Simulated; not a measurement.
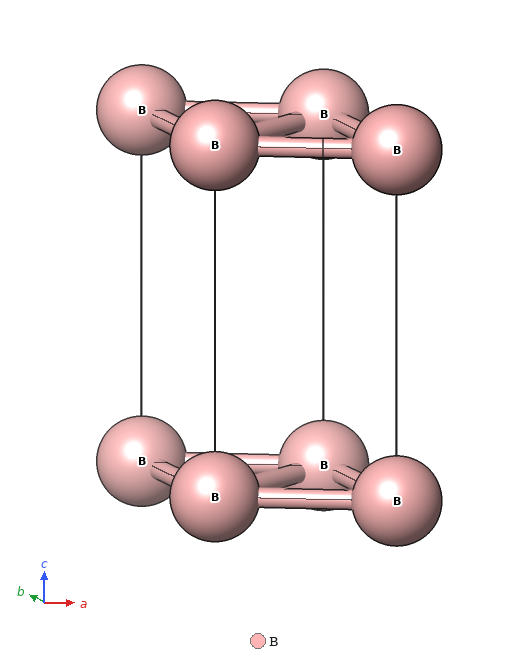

Drawn in the ball-and-stick manner and seen slightly off an axis. The parallelepiped is the conventional unit cell.

How many atoms belong to the cell?

Answer. 1 (boron), counting shared atoms by their share.

Give the crystal system and centring.

Answer. Primitive hexagonal.

Determine the space group.

Answer. P6/mmm (No. 191), with B on 1a.

In how many dimensions do the bonds extend?

Answer. The contacts within bonding distance build B layers parallel to (001).

The starting point was a structure listed in the Materials Project. The cell was then strained or its atoms displaced on purpose. A calculation with the program used it as input.

At this level of theory the cell isn't at rest (stretched, at -14 GPa), so its distances can differ from those at equilibrium, the more so the softer the solid.

Timing: the PBE+D3(BJ) single point behind this needed 4.7 s of wall time on one thread (processor not recorded). The program was a development build.
